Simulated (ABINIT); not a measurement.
# HfPd: optical-spectrum calculation (part 2 of 2)

The same run, continued: HfPd (Pm-3m, 2 atoms in the cell); Kohn-Sham DFT of a periodic cell, PBEsol, PseudoDojo NC SR PBEsol v0.4.1 standard, no spin polarisation (ABINIT 10.8.3); cutoff 1006.82 eV, 12×12×12 k-mesh, cold smearing of 0.136 eV. The structure derives from a Materials Project entry.

Geometry of the input (Å; fractional positions):
```
3.3056  0.0000  0.0000
0.0000  3.3056  0.0000
0.0000  0.0000  3.3056
Hf 0.0000  0.0000  0.0000
Pd 0.5000  0.5000  0.5000
```

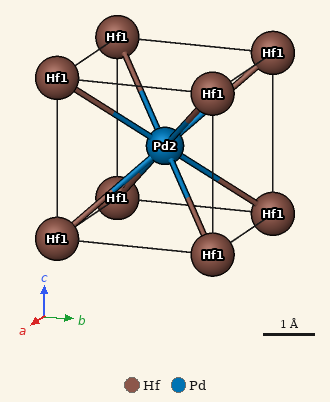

Fig. 1: The input geometry (ball-and-stick view of the cell of the calculation, seen slightly off an axis; atoms are numbered from 1 in the order of the input).

Output, continued:
```
--- !ResultsGS
iteration_state: {dtset: 1, }
comment   : Summary of ground state results
lattice_vectors:
- [  6.2466492,   0.0000000,   0.0000000, ]
- [  0.0000000,   6.2466492,   0.0000000, ]
- [  0.0000000,   0.0000000,   6.2466492, ]
lattice_lengths: [   6.24665,    6.24665,    6.24665, ]
lattice_angles: [ 90.000,  90.000,  90.000, ] # degrees, (23, 13, 12)
lattice_volume:   2.4374817E+02
convergence: {deltae: -3.894E-12, res2:  8.783E-14, residm:  2.225E-07, diffor: null, }
etotal    :  -1.91288746E+02
entropy   :   0.00000000E+00
fermie    :   4.52667050E-01
cartesian_stress_tensor: # hartree/bohr^3
- [  1.14541675E-04,   0.00000000E+00,   0.00000000E+00, ]
- [  0.00000000E+00,   1.14541675E-04,   0.00000000E+00, ]
- [  0.00000000E+00,   0.00000000E+00,   1.14541675E-04, ]
pressure_GPa:  -3.3699E+00
xred      :
- [  0.0000E+00,   0.0000E+00,   0.0000E+00, Hf]
- [  5.0000E-01,   5.0000E-01,   5.0000E-01, Pd]
cartesian_forces: # hartree/bohr
- [ -0.00000000E+00,  -0.00000000E+00,  -0.00000000E+00, ]
- [ -0.00000000E+00,  -0.00000000E+00,  -0.00000000E+00, ]
force_length_stats: {min:   0.00000000E+00, max:   0.00000000E+00, mean:   0.00000000E+00, }
...

 Integrated electronic density in atomic spheres:
 ------------------------------------------------
 Atom  Sphere_radius  Integrated_density
    1        2.00000          8.35126927
    2        2.00000         15.25192170
================================================================================

 ----iterations are completed or convergence reached----

 Mean square residual over all n,k,spin=   57.225E-11; max=  22.252E-08
 reduced coordinates (array xred) for    2 atoms
       0.000000000000      0.000000000000      0.000000000000
       0.500000000000      0.500000000000      0.500000000000
 rms dE/dt=  0.0000E+00; max dE/dt=  0.0000E+00; dE/dt below (all hartree)
    1       0.000000000000      0.000000000000      0.000000000000
    2       0.000000000000      0.000000000000      0.000000000000

 cartesian coordinates (angstrom) at end:
    1      0.00000000000000     0.00000000000000     0.00000000000000
    2      1.65279220387008     1.65279220387008     1.65279220387008

 cartesian forces (hartree/bohr) at end:
    1     -0.00000000000000    -0.00000000000000    -0.00000000000000
    2     -0.00000000000000    -0.00000000000000    -0.00000000000000
 frms,max,avg= 0.0000000E+00 0.0000000E+00   0.000E+00  0.000E+00  0.000E+00 h/b

 cartesian forces (eV/Angstrom) at end:
    1     -0.00000000000000    -0.00000000000000    -0.00000000000000
    2     -0.00000000000000    -0.00000000000000    -0.00000000000000
 frms,max,avg= 0.0000000E+00 0.0000000E+00   0.000E+00  0.000E+00  0.000E+00 e/A
 length scales=  6.246649216700  6.246649216700  6.246649216700 bohr
              =  3.305584407740  3.305584407740  3.305584407740 angstroms
 Fermi (or HOMO) energy (hartree) =   0.45267   Average Vxc (hartree)=  -0.47289
 Eigenvalues (hartree) for nkpt=  56  k points:
 kpt#   1, nband= 19, wtk=  0.00463, kpt=  0.0417  0.0417  0.0417 (reduced coord)
  -2.67514   -1.84570   -1.41616   -1.41616   -1.41615   -0.68763   -0.68757   -0.68757
   0.15992    0.26007    0.26007    0.33151    0.33151    0.33343    0.47926    0.47926
   0.59790    0.61100    0.61100
      occupation numbers for kpt#   1
   2.00000    2.00000    2.00000    2.00000    2.00000    2.00000    2.00000    2.00000
   2.00000    2.00000    2.00000    2.00000    2.00000    2.00000    0.00000    0.00000
   0.00000    0.00000    0.00000
 prteigrs : prtvol=0 or 1, do not print more k-points.

--- !EnergyTerms
iteration_state     : {dtset: 1, }
comment             : Components of total free energy in Hartree
kinetic             :  5.97264805110405E+01
hartree             :  3.79739624532959E+01
xc                  : -3.46262710319449E+01
Ewald energy        : -1.34015173684873E+02
psp_core            :  5.92784954162989E+00
local_psp           : -1.30067783307663E+02
non_local_psp       :  3.79212924329046E+00
internal            : -1.91288806275223E+02
'-kT*entropy'       :  6.07702751696192E-05
total_energy        : -1.91288745504948E+02
total_energy_eV     : -5.20523193844431E+03
band_energy         : -1.71594603422081E+01
...

 Cartesian components of stress tensor (hartree/bohr^3)
  sigma(1 1)=  1.14541675E-04  sigma(3 2)=  0.00000000E+00
  sigma(2 2)=  1.14541675E-04  sigma(3 1)=  0.00000000E+00
  sigma(3 3)=  1.14541675E-04  sigma(2 1)=  0.00000000E+00

-Cartesian components of stress tensor (GPa)         [Pressure= -3.3699E+00 GPa]
- sigma(1 1)=  3.36993242E+00  sigma(3 2)=  0.00000000E+00
- sigma(2 2)=  3.36993242E+00  sigma(3 1)=  0.00000000E+00
- sigma(3 3)=  3.36993242E+00  sigma(2 1)=  0.00000000E+00

================================================================================
== DATASET  2 ==================================================================

--- !DatasetInfo
iteration_state: {dtset: 2, }
dimensions: {natom: 2, nkpt: 56, mband: 31, nsppol: 1, nspinor: 1, nspden: 1, mpw: 2635, }
cutoff_energies: {ecut:  37.0, pawecutdg:  -1.0, }
electrons: {nelect:   3.00000000E+01, charge:   0.00000000E+00, occopt:   4.00000000E+00, tsmear:   4.99790782E-03, }
meta: {optdriver: 0, ionmov: 0, optcell: 0, iscf: -3, paral_kgb: 0, }
...

 mkfilename : getden/=0, take file _DEN from output of DATASET   1.

 Real(R)+Recip(G) space primitive vectors, cartesian coordinates (Bohr,Bohr^-1):
 R(1)=  6.2466492  0.0000000  0.0000000  G(1)=  0.1600858  0.0000000  0.0000000
 R(2)=  0.0000000  6.2466492  0.0000000  G(2)=  0.0000000  0.1600858  0.0000000
 R(3)=  0.0000000  0.0000000  6.2466492  G(3)=  0.0000000  0.0000000  0.1600858
 Unit cell volume ucvol=  2.4374817E+02 bohr^3
 Angles (23,13,12)=  9.00000000E+01  9.00000000E+01  9.00000000E+01 degrees

 getcut: wavevector=  0.0000  0.0000  0.0000  ngfft=  36  36  36
         ecut(hartree)=     37.000   => boxcut(ratio)=   2.10470
--------------------------------------------------------------------------------

================================================================================

--- !BeginCycle
iteration_state: {dtset: 2, }
solver: {iscf: -3, nstep: 120, nline: 4, wfoptalg: 0, }
tolerances: {tolwfr: 1.00E-12, }
...

     iter   Etot(hartree)      deltaE(h)  residm     vres2
 Non-SCF case, kpt    1 (  0.04167  0.04167  0.04167), residuals and eigenvalues=
  2.38E-13  3.63E-13  1.24E-13  6.81E-13  4.94E-13  2.81E-13  5.89E-13  3.65E-13
  1.88E-13  8.43E-13  6.55E-13  4.40E-13  4.37E-13  2.17E-13  6.07E-13  3.35E-13
  6.50E-14  8.25E-14  8.67E-14  1.63E-13  1.79E-13  3.09E-13  9.26E-13  5.15E-13
  5.32E-13  8.17E-13  9.52E-13  9.99E-12  2.07E-05  4.04E-07  1.31E-03
 -2.6751E+00 -1.8457E+00 -1.4162E+00 -1.4162E+00 -1.4162E+00 -6.8763E-01
 -6.8757E-01 -6.8757E-01  1.5992E-01  2.6007E-01  2.6007E-01  3.3151E-01
  3.3151E-01  3.3343E-01  4.7926E-01  4.7926E-01  5.9790E-01  6.1100E-01
  6.1100E-01  7.2419E-01  7.2419E-01  7.2962E-01  9.8631E-01  1.0103E+00
  1.0103E+00  1.0147E+00  1.0996E+00  1.0996E+00  1.3375E+00  1.3573E+00
  1.3600E+00
 prteigrs : prtvol=0 or 1, do not print more k-points.

--- !ResultsGS
iteration_state: {dtset: 2, }
comment   : Summary of ground state results
lattice_vectors:
- [  6.2466492,   0.0000000,   0.0000000, ]
- [  0.0000000,   6.2466492,   0.0000000, ]
- [  0.0000000,   0.0000000,   6.2466492, ]
lattice_lengths: [   6.24665,    6.24665,    6.24665, ]
lattice_angles: [ 90.000,  90.000,  90.000, ] # degrees, (23, 13, 12)
lattice_volume:   2.4374817E+02
convergence: {deltae:  0.000E+00, res2:  0.000E+00, residm:  9.972E-13, diffor:  0.000E+00, }
etotal    :  -1.91288746E+02
entropy   :   0.00000000E+00
fermie    :   4.52667053E-01
cartesian_stress_tensor: null
pressure_GPa: null
xred      :
- [  0.0000E+00,   0.0000E+00,   0.0000E+00, Hf]
- [  5.0000E-01,   5.0000E-01,   5.0000E-01, Pd]
cartesian_forces: null
force_length_stats: {min: null, max: null, mean: null, }
...

 Integrated electronic density in atomic spheres:
 ------------------------------------------------
 Atom  Sphere_radius  Integrated_density
    1        2.00000          8.35126926
    2        2.00000         15.25192174
================================================================================

 ----iterations are completed or convergence reached----

 Mean square residual over all n,k,spin=   43.727E-14; max=  99.724E-14
 reduced coordinates (array xred) for    2 atoms
       0.000000000000      0.000000000000      0.000000000000
       0.500000000000      0.500000000000      0.500000000000

 cartesian coordinates (angstrom) at end:
    1      0.00000000000000     0.00000000000000     0.00000000000000
    2      1.65279220387008     1.65279220387008     1.65279220387008
 length scales=  6.246649216700  6.246649216700  6.246649216700 bohr
              =  3.305584407740  3.305584407740  3.305584407740 angstroms
 Eigenvalues (hartree) for nkpt=  56  k points:
 kpt#   1, nband= 31, wtk=  0.00463, kpt=  0.0417  0.0417  0.0417 (reduced coord)
  -2.67514   -1.84570   -1.41616   -1.41616   -1.41615   -0.68763   -0.68757   -0.68757
   0.15992    0.26007    0.26007    0.33151    0.33151    0.33343    0.47926    0.47926
   0.59790    0.61100    0.61100    0.72419    0.72419    0.72962    0.98631    1.01032
   1.01032    1.01475    1.09960    1.09960    1.33748    1.35732    1.35999
      occupation numbers for kpt#   1
   2.00000    2.00000    2.00000    2.00000    2.00000    2.00000    2.00000    2.00000
   2.00000    2.00000    2.00000    2.00000    2.00000    2.00000    0.00000    0.00000
   0.00000    0.00000    0.00000    0.00000    0.00000    0.00000    0.00000    0.00000
   0.00000    0.00000    0.00000    0.00000    0.00000    0.00000    0.00000
 prteigrs : prtvol=0 or 1, do not print more k-points.

--- !EnergyTerms
iteration_state     : {dtset: 2, }
comment             : Components of total free energy in Hartree
kinetic             :  5.97264806592405E+01
hartree             :  3.79739624532959E+01
xc                  : -3.46262710319449E+01
Ewald energy        : -1.34015173684873E+02
psp_core            :  5.92784954162989E+00
local_psp           : -1.30067783307663E+02
non_local_psp       :  3.79212940832804E+00
internal            : -1.91288805961986E+02
'-kT*entropy'       :  6.07702648043613E-05
total_energy        : -1.91288745191721E+02
...

--- !EnergyTermsDC
iteration_state     : {dtset: 2, }
comment             : '"Double-counting" decomposition of free energy'
band_energy         : -1.71594603254256E+01
Ewald energy        : -1.34015173684873E+02
psp_core            :  5.92784954162989E+00
xc_dc               : -4.60420218065445E+01
internal            : -1.91288806275213E+02
'-kT*entropy'       :  6.07702648043613E-05
total_energy_dc     : -1.91288745504948E+02
...

================================================================================
== DATASET  3 ==================================================================

--- !DatasetInfo
iteration_state: {dtset: 3, }
dimensions: {natom: 2, nkpt: 56, mband: 27, nsppol: 1, nspinor: 1, nspden: 1, mpw: 2635, }
cutoff_energies: {ecut:  37.0, pawecutdg:  -1.0, }
electrons: {nelect:   3.00000000E+01, charge:   0.00000000E+00, occopt:   4.00000000E+00, tsmear:   4.99790782E-03, }
meta: {optdriver: 8, wfk_task: 7, }
...

 mkfilename : getwfk/=0, take file _WFK from output of DATASET   2.

--------------------------------------------------------------------------------

 Computation of velocity matrix elements (DDK)

 Parameters extracted from the Abinit header:
    ecut:     37.0
    nkpt:    1728
    mband:   31
    nsppol:  1
    nspinor: 1
    useylm:  0
    inclvkb: 2
    bmin: 1, bmax: 31
    Computing diagonal and off-diagonal matrix elements
    Between band index bmin: 1, bmax: 31

== END DATASET(S) ==============================================================
================================================================================

 -outvars: echo values of variables after computation  --------
            acell      6.2466492167E+00  6.2466492167E+00  6.2466492167E+00 Bohr
           etotal1    -1.9128874550E+02
           etotal2    -1.9128874550E+02
           etotal3     0.0000000000E+00
            fcart1    -0.0000000000E+00 -0.0000000000E+00 -0.0000000000E+00
                      -0.0000000000E+00 -0.0000000000E+00 -0.0000000000E+00
            fcart3     0.0000000000E+00  0.0000000000E+00  0.0000000000E+00
                       0.0000000000E+00  0.0000000000E+00  0.0000000000E+00
           strten1     1.1454167500E-04  1.1454167500E-04  1.1454167500E-04
                       0.0000000000E+00  0.0000000000E+00  0.0000000000E+00
           strten3     0.0000000000E+00  0.0000000000E+00  0.0000000000E+00
                       0.0000000000E+00  0.0000000000E+00  0.0000000000E+00
           xangst      0.0000000000E+00  0.0000000000E+00  0.0000000000E+00
                       1.6527922039E+00  1.6527922039E+00  1.6527922039E+00
             xred      0.0000000000E+00  0.0000000000E+00  0.0000000000E+00
                       5.0000000000E-01  5.0000000000E-01  5.0000000000E-01
 Calculation completed.
```

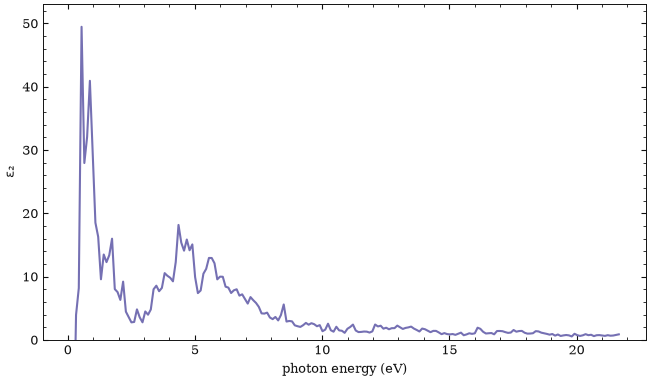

Fig. 2: Imaginary part of the dielectric function (first component that the program prints). The highest peak, 49.5, lies at 0.54 eV.

The ABINIT run behind this (2 atoms in its input) needed 5.7 min on one thread of Arm Neoverse V2. The host was shared with other jobs, which can slow a run.
